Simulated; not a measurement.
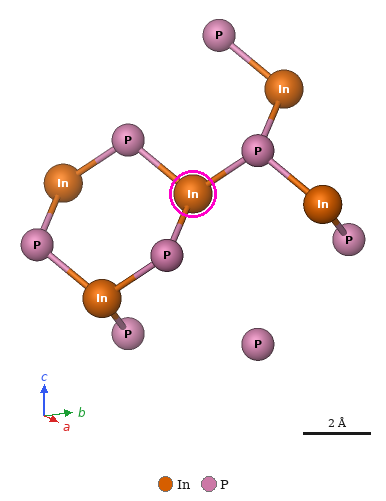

Perfect InP. The picture is a ball-and-stick view of the atoms within 5.4 Å of one point, in a slice 3.4 Å thick across the line of sight, seen slightly off an axis.

Theory: DFT PBE, scalar-relativistic, plane waves, PAW. Settings: plane-wave cutoff 420 eV; k-point mesh 2 × 2 × 2; occupations gaussian; smearing width 0.02 eV; mesh shifted by (0.5, 0.5, 0.5); collinear spin. The cell is small and the k-mesh coarse, so the numbers are rough. A uniform background neutralises the charged cell. The axes drawn are those of the host's conventional cell.

An indium atom is replaced by copper at the ringed place, in charge state +1. The supercell has 32 sites, and the atoms are relaxed at the host's cell.

Question: How do the neighbours respond?

Answer: In the host the In atom has 4 P at 2.58 Å; the Cu atom ends with 4 P at 2.35 Å. Of the host's atoms, a phosphorus atom moves furthest from its site, by 0.23 Å.

The relaxed defect, seen from the same direction:

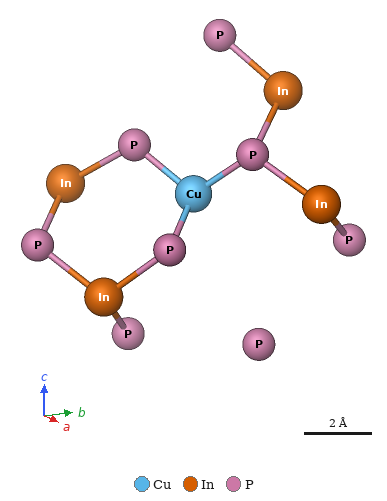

Wall times with 32 atoms in the input, where recorded: PBE single point, 11 s on 4 threads of Arm Neoverse V2; PBE relaxation, 2.3 min on 4 threads of Arm Neoverse V1. This isn't a like-for-like benchmark. The machines were shared, so the times are rough. The program was a development build.
